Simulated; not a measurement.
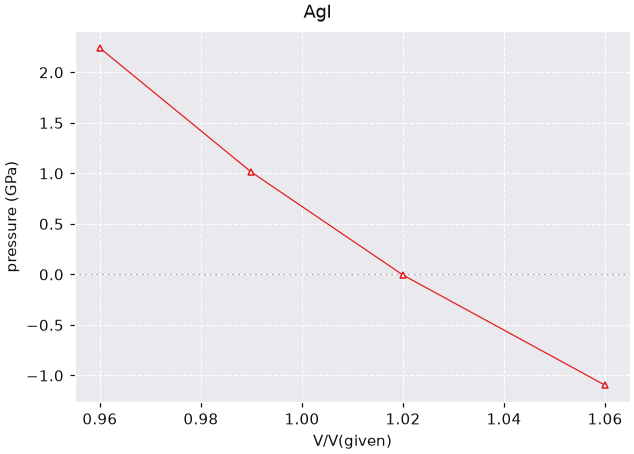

The figure shows the pressure against V/V(given) for AgI, space group P4/nmm (No. 129).

Cell as given: a = 4.580 Å, b = 4.580 Å, c = 6.000 Å, α = 90.00°, β = 90.00°, γ = 90.00°; 4 atoms.

Calculation: periodic Kohn-Sham DFT of a crystal at fixed atoms, scaled to the stated factor times the given cell; pressure positive in compression. Level: PBE.

- method: all-electron PAW
- relativity: scalar
- k mesh: 5×5×4
- occupations: Fermi–Dirac
- smearing width: 0.01 eV
- nucleus: Gaussian

V(given) is 31.46 Å³/atom.

Tabulate the plotted points.

```csv
V/V(given),pressure (GPa)
0.96,2.240
0.99,1.012
1.02,-0.006
1.06,-1.096
```

Note: field gradient without spin-orbit coupling on heavy atoms; no spin-orbit coupling on heavy atoms; shape and atomic fractions are frozen while scaling, which makes layered, chain and framework solids too stiff.

Run times: 4 timed runs behind this (inputs of 4 atoms) took 7.8 to 8.4 s of wall time each, on one thread of Arm Neoverse V2. The hosts were shared, and the program was a development build.
